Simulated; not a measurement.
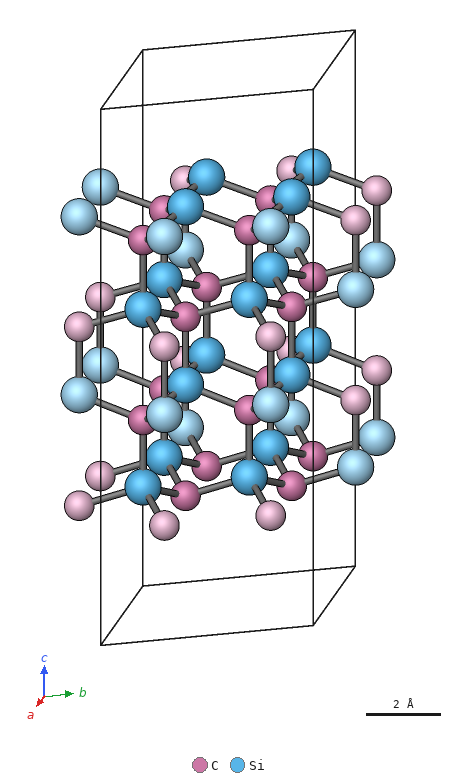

The structure (ball-and-stick view of the cell of the calculation, with the vacuum cut short, seen slightly off an axis; neighbours outside the cell are drawn fainter). An atom can appear more than once, as a periodic image. Near neighbours in the periodic cell (some may lie outside the picture): C has 3 Si at 1.88 Å; Si has 4 C at 1.87 to 1.96 Å; C has 4 Si at 1.86 to 1.96 Å; Si has 3 C at 1.86 Å.

**Run report: SiC, single-point calculation (part 1 of 2)**

SiC (slab, 32 atoms in the cell), computed with DFT PBE+D3(BJ), scalar-relativistic, plane waves, PAW, PAW set soft_1, no spin polarisation.

The structure derives from an entry of the Crystallography Open Database. Figures and captions count atoms from 1; the log counts them from 0 in places.

Input file
```yaml
crystal:
  lattice:
    - [6.1399129993, 0.0, 0.0]
    - [-3.0699564997, 5.3173206344, 0.0]
    - [0.0, 0.0, 25.2849897019]
  atoms:
    - { symbol: C, position: [0.1666666667, 0.3333333333, 0.1581966237] }
    - { symbol: C, position: [0.1666666667, 0.8333333333, 0.1581966237] }
    - { symbol: C, position: [0.6666666667, 0.3333333333, 0.1581966237] }
    - { symbol: C, position: [0.6666666667, 0.8333333333, 0.1581966237] }
    - { symbol: Si, position: [0.3333333333, 0.1666666667, 0.1829439402] }
    - { symbol: Si, position: [0.3333333333, 0.6666666667, 0.1829439402] }
    - { symbol: Si, position: [0.8333333333, 0.1666666667, 0.1829439402] }
    - { symbol: Si, position: [0.8333333333, 0.6666666667, 0.1829439402] }
    - { symbol: C, position: [0.3333333333, 0.1666666667, 0.2578244962] }
    - { symbol: C, position: [0.3333333333, 0.6666666667, 0.2578244962] }
    - { symbol: C, position: [0.8333333333, 0.1666666667, 0.2578244962] }
    - { symbol: C, position: [0.8333333333, 0.6666666667, 0.2578244962] }
    - { symbol: Si, position: [0.1666666667, 0.3333333333, 0.2825718128] }
    - { symbol: Si, position: [0.1666666667, 0.8333333333, 0.2825718128] }
    - { symbol: Si, position: [0.6666666667, 0.3333333333, 0.2825718128] }
    - { symbol: Si, position: [0.6666666667, 0.8333333333, 0.2825718128] }
    - { symbol: C, position: [0.1666666667, 0.3333333333, 0.3586249161] }
    - { symbol: C, position: [0.1666666667, 0.8333333333, 0.3586249161] }
    - { symbol: C, position: [0.6666666667, 0.3333333333, 0.3586249161] }
    - { symbol: C, position: [0.6666666667, 0.8333333333, 0.3586249161] }
    - { symbol: Si, position: [0.3333333333, 0.1666666667, 0.3819669959] }
    - { symbol: Si, position: [0.3333333333, 0.6666666667, 0.3819669959] }
    - { symbol: Si, position: [0.8333333333, 0.1666666667, 0.3819669959] }
    - { symbol: Si, position: [0.8333333333, 0.6666666667, 0.3819669959] }
    - { symbol: C, position: [0.3333333333, 0.1666666667, 0.4593330038] }
    - { symbol: C, position: [0.3333333333, 0.6666666667, 0.4593330038] }
    - { symbol: C, position: [0.8333333333, 0.1666666667, 0.4593330038] }
    - { symbol: C, position: [0.8333333333, 0.6666666667, 0.4593330038] }
    - { symbol: Si, position: [0.1666666667, 0.3333333333, 0.4819060575] }
    - { symbol: Si, position: [0.1666666667, 0.8333333333, 0.4819060575] }
    - { symbol: Si, position: [0.6666666667, 0.3333333333, 0.4819060575] }
    - { symbol: Si, position: [0.6666666667, 0.8333333333, 0.4819060575] }
basis:
  ecutwfc: 420
kpoints:
  mp_grid: { grid: [6, 6, 1] }
hamiltonian:
  xc: pbe
  pseudopotentials: { kind: paw, paw: { folder: soft_1 } }
  dispersion: d3bj
scf:
  occupations: { method: gaussian, width: 0.05 }
output:
  forces: true
  eigenvalues: true
  write_density: true
  write_potential: true
  elf: true
  volumetric_format: npy
efield:
  axis: 3
  dipole_correction: true
  ramp_width: 0.04
```

Machine: 4 threads of Intel Xeon (Granite Rapids), 32 GiB of memory available, shared host.

Launch command:
```bash
dft run input.yaml --threads 4 --pin off --max-ram 12288MiB --backend cpu --events-out ev --progress --plain --runs-dir out
```

Log
```
Engine: dft, x86_64-unknown-linux-gnu
Pseudopotentials: kind: paw
Pseudopotential: C, paw, valence charge 4, recommended cutoff 420 eV (normal), [file]
Pseudopotential: Si, paw, valence charge 4, recommended cutoff 420 eV (normal), [file]
Functional definition: PBE
  parameter kappa = 0.804
  parameter beta = 0.06672455060314922
  exchange = pbe_x(kappa = kappa, mu = beta*pi^2/3)
  correlation = pbe_c(beta = beta)
Crystal: 32 atoms, lattice volume = 825.501 Å³
Basis set: ecut = 420 eV, 16099 PW (Γ), exchange–correlation on 90×90×360 points (8 copies of the dense FFT grid, shifted against one another)
Bands: 96, of which v1, the nominal top of the filled ones, is band 64 counted from 1 (63 counted from 0)
Symmetry: 24 space group operations
Space group: P3m1 (ITA 156), of the structure as read, at distance tolerance 9.4e-5 Å
k-points: 7 of 36 (time reversal used)
Non-local potential: C, projectors of the file, l = 0: 2, l = 1: 2, l = 2: 1
Non-local potential: Si, projectors of the file, l = 0: 2, l = 1: 2, l = 2: 1
PAW form: soft (Blöchl's): semilocal exchange-correlation on the pseudo side does not see the compensation charge
PAW one-centre angular grid: C, 110 points (default); XC on 64 Gauss nodes
PAW one-centre angular grid: Si, 110 points (default); XC on 64 Gauss nodes
Initial density: superposition of atomic densities (neutral atoms: chi_scale 0, normalization atom)
Initial wavefunctions: pseudopotential atomic-orbital guess
Functional: x = pbe(κ = 0.804, μ = 0.2195149727645171), c = pbe(β = 0.06672455060314922)
SCF iter   1: F=—  HF=-14223.293525 eV  |F-HF|=—  |Δ(HF+E_count)|=         —  Δρ=1.00e-1  dr2=2.86e2  ethr=3.10e-3  p=0.000 e·Å  D=1.65e-8 V/Å  ΔV_dip=-0.00 eV  dr2_dipole=1.17e2  V_vac-E_F(+/−)=7.96/7.96 eV  ⟨swp⟩=8.7  Hψ=4116  notcnv=0  defer=88
efield: sawtooth ramp at fractional position 0.8001 (placed from the atoms, in the widest stretch of the axis that holds none; the zero of the levels goes with the place), width 0.0400; the density the first Hamiltonian is built on has a dipole p = 0.000 e·Å; the dipole correction subtracts the counter field D = 1.65e-8 V/Å, which shifts the + side's vacuum level by -0.00 eV against the − side's; the planar-averaged density in the ramp window peaks in size at 2.4e-8 e/Å³
preconditioner: auto → Resta (q_TF=auto, 2.000 Å⁻¹)  ε∞=2.4  [insulator: Δε(μ)=2.586 eV  Ē_g=12.228 eV  σ=0.050 eV  W_gap=1.00  n_scr=94 (ndim 8)  ℏωp=14.6 eV  f_vac=0.516  D(μ)=0.00/eV (n_scr^D=0)  ε∞_Penn≈2.4  vacuum switching on, ρ_ref=1.1e-2 e/Å³]
SCF iter   2: F=—  HF=-15082.844147 eV  |F-HF|=—  |Δ(HF+E_count)|=    8.60e2  Δρ=2.49e-1  dr2=3.26e4  ethr=3.10e-3  p=6.936 e·Å  D=1.52e0 V/Å  ΔV_dip=-38.44 eV  dr2_dipole=2.87e4  V_vac-E_F(+/−)=-8.22/30.22 eV  ⟨swp⟩=30.1  Hψ=13444  notcnv=0  defer=198  recentre
preconditioner: auto → LDOS  [metal: Δε(μ)=0.017 eV  Ē_g=17.466 eV  σ=0.050 eV  W_gap=0.19  n_scr=94 (ndim 8)  ℏωp=14.2 eV  f_vac=0.527  D(μ)=15.96/eV (n_scr^D=80)  β→1.0]
SCF iter   3: F=—  HF=-14213.569545 eV  |F-HF|=—  |Δ(HF+E_count)|=    8.69e2  Δρ=8.84e-2  dr2=2.51e2  ethr=3.10e-3  p=0.136 e·Å  D=2.98e-2 V/Å  ΔV_dip=-0.75 eV  dr2_dipole=1.07e2  V_vac-E_F(+/−)=7.44/8.19 eV  ⟨swp⟩=16.4  Hψ=6536  notcnv=0  defer=178
SCF iter   4: F=—  HF=-14201.906751 eV  |F-HF|=—  |Δ(HF+E_count)|=    1.17e1  Δρ=7.34e-2  dr2=9.05e1  ethr=3.10e-3  p=0.229 e·Å  D=5.01e-2 V/Å  ΔV_dip=-1.27 eV  dr2_dipole=2.37e1  V_vac-E_F(+/−)=7.65/8.94 eV  ⟨swp⟩=4.4  Hψ=1184  notcnv=0  defer=190
SCF iter   5: F=—  HF=-14209.193588 eV  |F-HF|=—  |Δ(HF+E_count)|=    7.29e0  Δρ=5.62e-2  dr2=6.83e2  ethr=3.10e-3  p=1.166 e·Å  D=2.56e-1 V/Å  ΔV_dip=-6.46 eV  dr2_dipole=3.84e2  V_vac-E_F(+/−)=2.75/9.21 eV  ⟨swp⟩=10.9  Hψ=2801  notcnv=0  defer=168  recentre
SCF iter   6: F=—  HF=-14196.827216 eV  |F-HF|=—  |Δ(HF+E_count)|=    1.24e1  Δρ=6.17e-2  dr2=1.90e2  ethr=3.10e-3  p=1.057 e·Å  D=2.32e-1 V/Å  ΔV_dip=-5.86 eV  dr2_dipole=9.17e1  V_vac-E_F(+/−)=1.35/7.15 eV  ⟨swp⟩=5.7  Hψ=1625  notcnv=0  defer=186
SCF iter   7: F=—  HF=-14201.621639 eV  |F-HF|=—  |Δ(HF+E_count)|=    4.79e0  Δρ=4.39e-2  dr2=4.65e2  ethr=3.10e-3  p=1.535 e·Å  D=3.36e-1 V/Å  ΔV_dip=-8.51 eV  dr2_dipole=2.88e2  V_vac-E_F(+/−)=-0.78/7.70 eV  ⟨swp⟩=6.3  Hψ=1730  notcnv=0  defer=169  recentre
SCF iter   8: F=—  HF=-14187.044800 eV  |F-HF|=—  |Δ(HF+E_count)|=    1.46e1  Δρ=2.20e-2  dr2=6.70e1  ethr=3.10e-3  p=1.492 e·Å  D=3.27e-1 V/Å  ΔV_dip=-8.27 eV  dr2_dipole=1.86e1  V_vac-E_F(+/−)=-1.95/6.25 eV  ⟨swp⟩=4.3  Hψ=1196  notcnv=0  defer=181
SCF iter   9: F=—  HF=-14187.608546 eV  |F-HF|=—  |Δ(HF+E_count)|=   5.64e-1  Δρ=2.48e-2  dr2=1.70e2  ethr=3.10e-3  p=1.395 e·Å  D=3.06e-1 V/Å  ΔV_dip=-7.73 eV  dr2_dipole=1.18e2  V_vac-E_F(+/−)=-1.37/6.30 eV  ⟨swp⟩=5.1  Hψ=1023  notcnv=1  defer=162  recentre
SCF iter  10: F=—  HF=-14190.434699 eV  |F-HF|=—  |Δ(HF+E_count)|=    2.83e0  Δρ=3.12e-2  dr2=2.36e2  ethr=3.10e-3  p=1.035 e·Å  D=2.27e-1 V/Å  ΔV_dip=-5.74 eV  dr2_dipole=1.49e2  V_vac-E_F(+/−)=1.04/6.74 eV  ⟨swp⟩=9.9  Hψ=1777  notcnv=0  defer=152
SCF iter  11: F=—  HF=-14188.300823 eV  |F-HF|=—  |Δ(HF+E_count)|=    2.13e0  Δρ=3.22e-2  dr2=1.34e2  ethr=3.10e-3  p=0.144 e·Å  D=3.15e-2 V/Å  ΔV_dip=-0.80 eV  dr2_dipole=8.39e1  V_vac-E_F(+/−)=4.92/5.71 eV  ⟨swp⟩=10.7  Hψ=1496  notcnv=0  defer=164
SCF iter  12: F=—  HF=-14185.702404 eV  |F-HF|=—  |Δ(HF+E_count)|=    2.60e0  Δρ=1.19e-2  dr2=1.29e1  ethr=3.10e-3  p=0.221 e·Å  D=4.84e-2 V/Å  ΔV_dip=-1.22 eV  dr2_dipole=8.66e0  V_vac-E_F(+/−)=5.08/6.30 eV  ⟨swp⟩=3.3  Hψ=843  notcnv=0  defer=176
SCF iter  13: F=—  HF=-14185.451207 eV  |F-HF|=—  |Δ(HF+E_count)|=   2.51e-1  Δρ=4.25e-3  dr2=2.36e0  ethr=3.10e-3  p=0.208 e·Å  D=4.57e-2 V/Å  ΔV_dip=-1.15 eV  dr2_dipole=1.80e0  V_vac-E_F(+/−)=5.42/6.58 eV  ⟨swp⟩=1.1  Hψ=553  notcnv=0  defer=176
SCF iter  14: F=—  HF=-14185.460421 eV  |F-HF|=—  |Δ(HF+E_count)|=   9.21e-3  Δρ=6.85e-3  dr2=8.37e0  ethr=1.85e-3  p=0.268 e·Å  D=5.87e-2 V/Å  ΔV_dip=-1.48 eV  dr2_dipole=5.63e0  V_vac-E_F(+/−)=5.07/6.56 eV  ⟨swp⟩=1.9  Hψ=555  notcnv=0  defer=177  recentre
SCF iter  15: F=—  HF=-14185.500375 eV  |F-HF|=—  |Δ(HF+E_count)|=   4.00e-2  Δρ=9.44e-3  dr2=1.85e1  ethr=1.85e-3  p=0.393 e·Å  D=8.62e-2 V/Å  ΔV_dip=-2.18 eV  dr2_dipole=1.10e1  V_vac-E_F(+/−)=4.54/6.72 eV  ⟨swp⟩=4.4  Hψ=913  notcnv=0  defer=157
SCF iter  16: F=—  HF=-14185.439243 eV  |F-HF|=—  |Δ(HF+E_count)|=   6.11e-2  Δρ=5.50e-3  dr2=6.13e0  ethr=1.85e-3  p=0.356 e·Å  D=7.81e-2 V/Å  ΔV_dip=-1.97 eV  dr2_dipole=3.90e0  V_vac-E_F(+/−)=4.62/6.60 eV  ⟨swp⟩=2.0  Hψ=541  notcnv=0  defer=153
SCF iter  17: F=—  HF=-14185.411587 eV  |F-HF|=—  |Δ(HF+E_count)|=   2.77e-2  Δρ=6.90e-4  dr2=7.24e-2  ethr=1.85e-3  p=0.415 e·Å  D=9.09e-2 V/Å  ΔV_dip=-2.30 eV  dr2_dipole=3.55e-2  V_vac-E_F(+/−)=4.34/6.64 eV  ⟨swp⟩=3.3  Hψ=869  notcnv=0  defer=152
SCF iter  18: F=—  HF=-14185.410272 eV  |F-HF|=—  |Δ(HF+E_count)|=   1.32e-3  Δρ=8.94e-4  dr2=1.68e-1  ethr=5.66e-5  p=0.428 e·Å  D=9.38e-2 V/Å  ΔV_dip=-2.37 eV  dr2_dipole=1.04e-1  V_vac-E_F(+/−)=4.27/6.64 eV  ⟨swp⟩=4.1  Hψ=795  notcnv=0  defer=154
SCF iter  19: F=—  HF=-14185.409931 eV  |F-HF|=—  |Δ(HF+E_count)|=   3.41e-4  Δρ=6.78e-4  dr2=9.25e-2  ethr=5.66e-5  p=0.432 e·Å  D=9.47e-2 V/Å  ΔV_dip=-2.39 eV  dr2_dipole=5.68e-2  V_vac-E_F(+/−)=4.25/6.65 eV  ⟨swp⟩=1.4  Hψ=560  notcnv=0  defer=152
SCF iter  20: F=—  HF=-14185.409585 eV  |F-HF|=—  |Δ(HF+E_count)|=   3.46e-4  Δρ=1.75e-4  dr2=6.04e-3  ethr=5.66e-5  p=0.436 e·Å  D=9.56e-2 V/Å  ΔV_dip=-2.42 eV  dr2_dipole=3.65e-3  V_vac-E_F(+/−)=4.23/6.65 eV  ⟨swp⟩=1.4  Hψ=524  notcnv=0  defer=152
SCF iter  21: F=—  HF=-14185.409569 eV  |F-HF|=—  |Δ(HF+E_count)|=   1.56e-5  Δρ=2.47e-5  dr2=5.22e-5  ethr=4.72e-6  p=0.437 e·Å  D=9.57e-2 V/Å  ΔV_dip=-2.42 eV  dr2_dipole=2.75e-5  V_vac-E_F(+/−)=4.23/6.65 eV  ⟨swp⟩=1.9  Hψ=564  notcnv=0  defer=152
SCF iter  22: F=—  HF=-14185.409601 eV  |F-HF|=—  |Δ(HF+E_count)|=   3.14e-5  Δρ=5.97e-6  dr2=3.27e-6  ethr=4.08e-8  p=0.437 e·Å  D=9.57e-2 V/Å  ΔV_dip=-2.42 eV  dr2_dipole=7.27e-7  V_vac-E_F(+/−)=4.23/6.65 eV  ⟨swp⟩=3.0  Hψ=884  notcnv=0  defer=151
SCF iter  23: F=—  HF=-14185.409601 eV  |F-HF|=—  |Δ(HF+E_count)|=   5.00e-7  Δρ=6.02e-6  dr2=3.72e-6  ethr=2.55e-9  p=0.436 e·Å  D=9.57e-2 V/Å  ΔV_dip=-2.42 eV  dr2_dipole=2.00e-6  V_vac-E_F(+/−)=4.23/6.65 eV  ⟨swp⟩=2.1  Hψ=924  notcnv=0  defer=151
SCF iter  24: F=—  HF=-14185.409601 eV  |F-HF|=—  |Δ(HF+E_count)|=   8.25e-8  Δρ=2.73e-6  dr2=5.37e-7  ethr=2.55e-9  p=0.436 e·Å  D=9.57e-2 V/Å  ΔV_dip=-2.42 eV  dr2_dipole=3.29e-7  V_vac-E_F(+/−)=4.23/6.65 eV  ⟨swp⟩=1.1  Hψ=583  notcnv=0  defer=151
SCF iter  25: F=-14185.409601 eV  HF=-14185.409601 eV  |F-HF|=1.75e-8  |Δ(HF+E_count)|=   4.63e-8  Δρ=9.56e-7  dr2=2.82e-8  ethr=7.81e-11  p=0.436 e·Å  D=9.57e-2 V/Å  ΔV_dip=-2.42 eV  dr2_dipole=1.38e-8  V_vac-E_F(+/−)=4.23/6.65 eV  ⟨swp⟩=39.1  Hψ=10988  notcnv=0
SCF 1 converged in 25 iterations: F = -14185.409601 eV  dr2 = 2.82e-8
  greatest PAW one-centre occupation: 0.666 electrons in one spin orbital (limit 2), on the C atom at site 3 (counted from 0), in its partial waves of l = 0
```

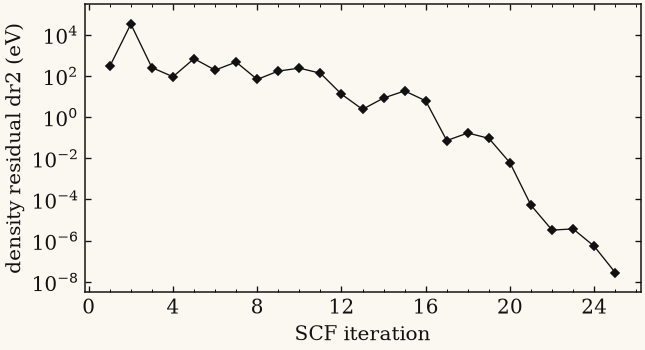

Convergence of the self-consistent field: density residual dr2 against the SCF iteration. The residual falls unevenly and jumps up by a factor of two or more 7 times on the way down.

Run time: the PBE+D3(BJ) single point behind this (32 atoms in its input) took 29 s of wall time on 4 threads of Intel Xeon 6975P-C (Granite Rapids). The machine was shared, so the time is rough. The program was a development build.
